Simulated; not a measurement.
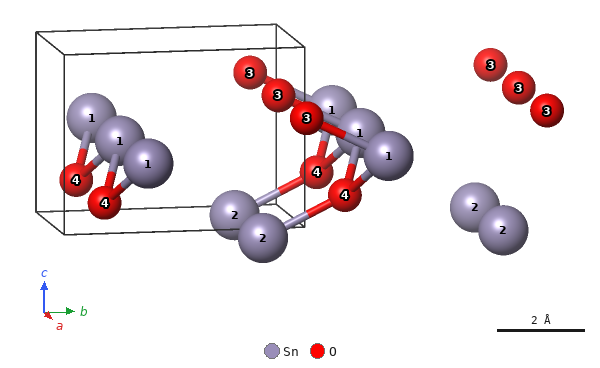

This is a symmetric starting cell of SnO. The picture is a ball-and-stick view of the cell of the calculation, repeated 2 × 2 × 1 with one cell outlined, seen slightly off an axis.

Level of theory: DFT PBE, scalar-relativistic, plane waves, PAW. (plane-wave cutoff 420 eV; k-point mesh 8 × 6 × 6; occupations gaussian; smearing width 0.02 eV; no spin polarisation)

Now this is done to it. The cell is strained by +2.8 % along a, +1.6 % along c, +1.0 % along b (volume +5.6 %) and atoms are displaced by up to 0.32 Å (root mean square over those that move 0.25 Å) relative to the cell: O4 0.32 Å along [0 3 2], Sn1 0.15 Å roughly along −c. No relaxation follows. The starting cell wasn't computed here and needn't be at equilibrium, so the pressure needn't be due to the change alone.

Question: What is the effect?

Answer: The pressure is 8.7 GPa (not all of it need come from the change, since the unchanged cell can be under pressure at this level too). The principal stresses (compression positive) are 17.8 GPa along a, 7.1 GPa along c, 1.2 GPa along b. The largest forces, 3.4 eV/Å, act on O3 and O4; on O3 it points along [0 1 −2]. The forces mostly point back along the displacements (cosine −0.88). Among the bonded contacts that change: O–Sn 2.157 → 1.980 to 2.554 Å. The space group stays Pmn2_1 (No. 31).

Drawn alike, the variant:

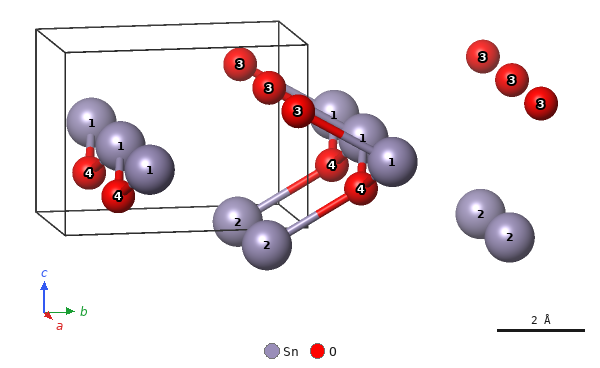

Cost: the PBE single point behind this (4 atoms in its input) needed 25 s of wall time on one thread (processor not recorded). The command was `dft run input.yaml --threads 1 --pin off --max-ram 1331MiB --backend cpu --events-out ev --progress --plain --runs-dir out`. The program was a development build.
